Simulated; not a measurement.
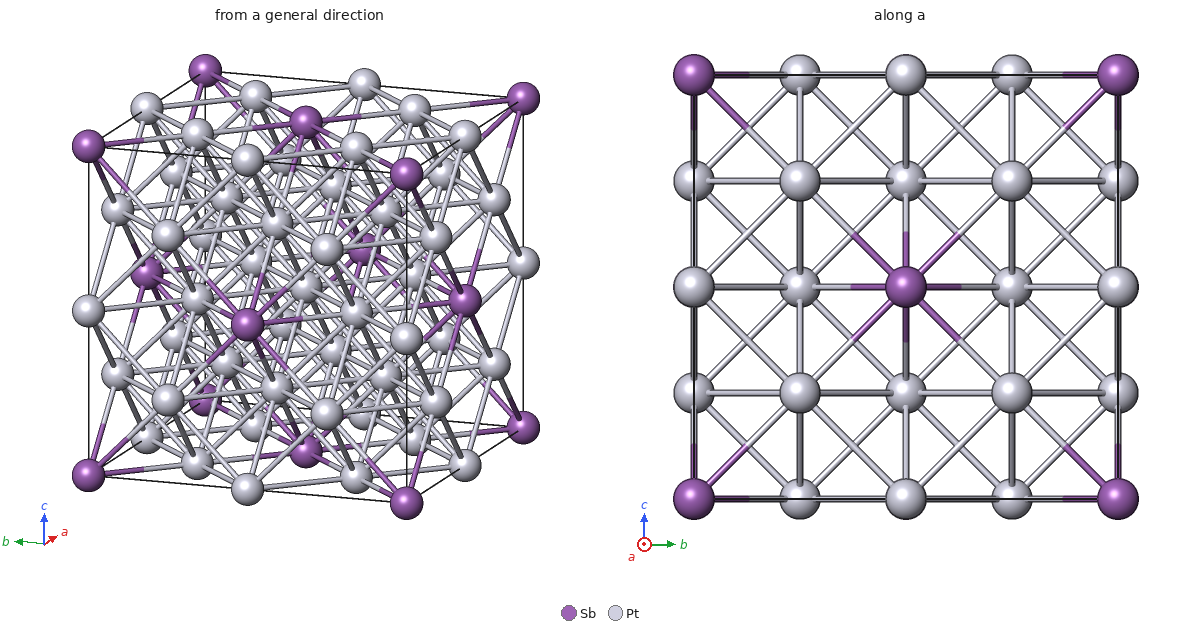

Shown here is a ball-and-stick view of the crystal, taken from a general direction and along the a axis. The conventional unit cell is drawn as a box.

Size of the cell: a = 7.71 Å, b = 7.71 Å, c = 7.71 Å, α = 90.00°, β = 90.00°, γ = 90.00°.

Bonds shown: Pt–Pt up to 3.14 Å, Pt–Sb up to 3.44 Å (cut-off distances).

The composition is SbPt$_{7}$.

State the lattice type.

Face-centred cubic.

How do the bonded atoms link up through the crystal?

The bonds build a three-dimensional framework.

Provenance: a structure listed in the Materials Project. The cell was then strained or its atoms displaced on purpose. A calculation with the program used it as input.

At this level of theory the cell isn't at rest (compressed, at 39 GPa), so its distances can differ from those at equilibrium, the more so the softer the solid.

Cost: the PBE single point behind this (8 atoms in its input) needed 11 s of wall time on 2 threads of Intel Xeon Platinum 8259CL (Skylake/Cascade Lake). The host was shared with other jobs. The program was a development build.
